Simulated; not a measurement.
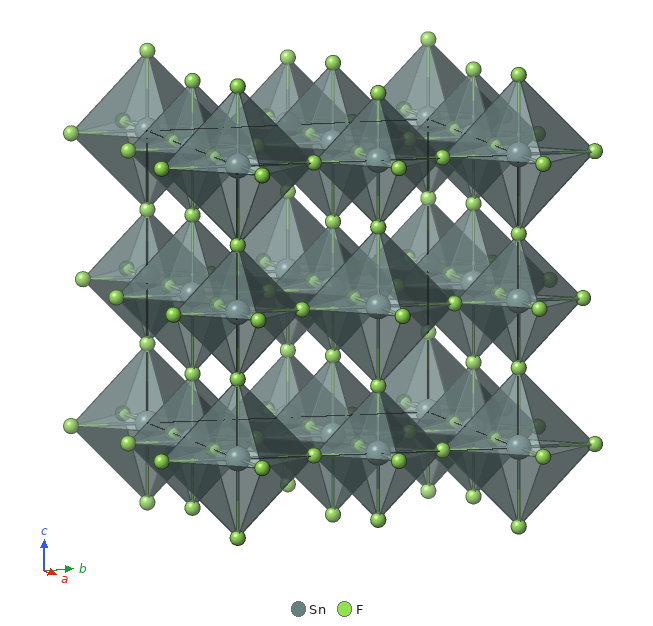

The crystal in a polyhedral representation, seen slightly off an axis. The conventional unit cell is drawn as a box. Some neighbours outside the box are added.

Sticks mark F–Sn up to 2.55 Å (cut-off distances).

The composition is SnF3.

Question: How many neighbours does Sn have, and of what kind?

Answer: Six F in an octahedral arrangement.

Question: What surrounds each F atom?

Answer: Each F has two Sn in a nearly linear arrangement.

Question: What kind of network do the bonds form?

Answer: The bonds build a three-dimensional framework.

Question: What polyhedra appear, and what do they share?

Answer: The polyhedra are SnF6 octahedra; they share corners.

Origin of the cell: a structure listed in the Materials Project. The geometry was optimised with DFT, PBEsol, plane waves, PAW.

Timing: the PBEsol relaxation behind this (8 atoms in its input) took 5 s (wall time) on 4 threads of Arm Neoverse V1, with a peak memory of 0.52 GiB. The host was shared, so the time is rough. The program was a development build.
